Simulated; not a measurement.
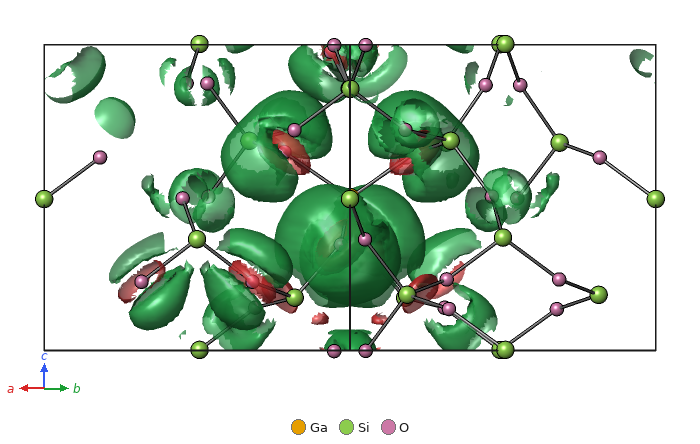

Figure. Ga on a silicon site in SiO2 (48-site supercell, charge −1 at the neutral defect's positions). Change of density from the neutral defect, for each electron added, positive where density is gained: green surfaces at +0.005 and red ones at −0.005 1/Å³, in the supercell (defect at the centre) seen along [110] (the regions close to the nuclei are left out). Cores are masked to 0.8 Å (Ga), 0.8 Å (Si) and 0.6 Å (O).

Host space group P4_32_12; k mesh 2×2×2, Gaussian smearing of 0.05 eV; spin-polarised; the charge is compensated by a uniform background, with no correction for the cell's size. The defect started at one place with small seeded moments; other sites and spin states weren't tried.

Computed with an electronic-structure code, DFT PBE, scalar-relativistic, plane waves, PAW.

Core electrons are frozen (PAW), so the fields are smoothed inside the atomic spheres.

### Where does the charge come from or go?

The map is the change of the whole density, so it holds the host's screening as well as the carrier: about 50 % of it stands above the even share that like atoms far from the site hold, and about 45 % lies on the five atoms within 1.9 Å of the site, out of 48. The largest shares are on two O atoms 1.8 Å from the site (25 % together), two O atoms 1.8 Å from the site (15 % together) and two O atoms 4.1 Å from the site (10 % together). Shares are sums over atomic cells sized by the Bader volumes. The moment goes from 1.0 to 0.0 μB. The moment changes by about one μB, so the electron added is of one spin; this alone doesn't say whether it belongs to the defect or to a host band. The neutral cell has no gap at its Fermi level: its highest electrons sit in a partly filled band, so moments needn't be whole; PBE's narrow gaps, its spreading of carriers and the small cell can add to this.

Timing: 4 timed runs behind this (inputs of 48 atoms) took 2.3 s to 2.1 min of wall time each, on 4 threads of AMD EPYC 9R45 (Zen 5). Launch command: `dft run input.yaml --threads 4 --pin off --max-ram 10240MiB --backend cpu --events-out ev --progress --plain --runs-dir out`. The machines were shared with other jobs. The program was a development build.
